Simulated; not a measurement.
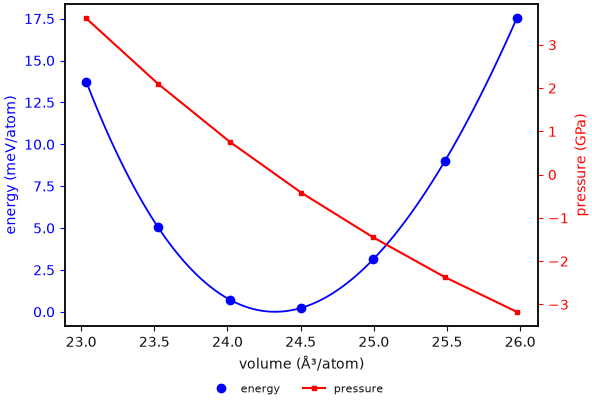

How it was computed, with an electronic-structure code: all-electron LAPW DFT, no spin polarisation; energies at scaled volumes of the given cell, shape and fractions fixed, counted from the fit's minimum, third-order Birch-Murnaghan fit. Level: PBE.

k mesh 8×8×8; occupations Fermi–Dirac; smearing width 0.05 eV; potentials all electron LAPW, scalar relativistic; program settings basis error eV/atom 0.0005.

Cell as given: a = 4.108 Å, b = 4.108 Å, c = 4.108 Å, α = 60.00°, β = 60.00°, γ = 60.00°; 2 atoms.

Figure. Energy and pressure against volume for HgSe, space group Fm-3m (No. 225).

A third-order Birch–Murnaghan fit gives V0 = 24.32 Å³/atom, B0 = 57.4 GPa and B′ = 5.3. The energy is 13.72 meV/atom at volume 23.04 Å³/atom and 17.51 meV/atom at 25.98 Å³/atom; the lowest computed point is at volume 24.51 Å³/atom (0.24 meV/atom). The pressure falls from 3.61 GPa at volume 23.04 Å³/atom to −3.17 GPa at 25.98 Å³/atom, and changes sign near 24.33 Å³/atom.

Caveats: spin-orbit coupling left out, heavy elements.

The PBE equation of state behind this (2 atoms in its input) took 44 s of wall time on one thread of Intel Xeon 6975P-C (Granite Rapids). The host was shared, and the program was a development build.
